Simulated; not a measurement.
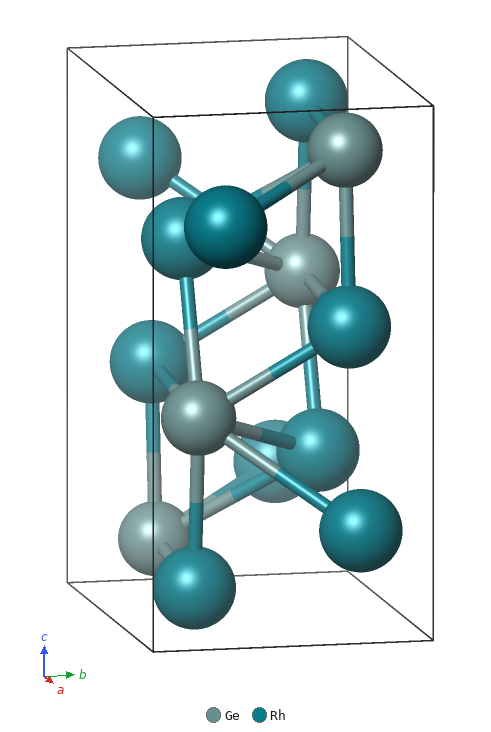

Ball-and-stick model, viewed slightly off an axis. One conventional unit cell is framed, with atoms on its boundary repeated.

Question: Count the atoms and give the formula.

Answer: GeRh2. The cell holds 4 Ge, 8 Rh, counting shared atoms by their share.

Question: Which of the Bravais lattices applies?

Answer: Primitive orthorhombic.

Question: Determine the space group.

Answer: Pnma (No. 62), with Ge on 4c, Rh on 4c and Rh on 4c.

Question: Does the bonding give isolated units, chains, sheets or a framework?

Answer: The bonds build a three-dimensional framework.

About the cell: it is a structure as deposited in the Crystallography Open Database, scaled to 104.4 % of the listed volume, and it is unrelaxed. It was the input of a calculation with the program.

Run time: the run behind this (12 atoms in its input) took 4.7 min (wall time) on one thread (processor not recorded). The program was a development build.
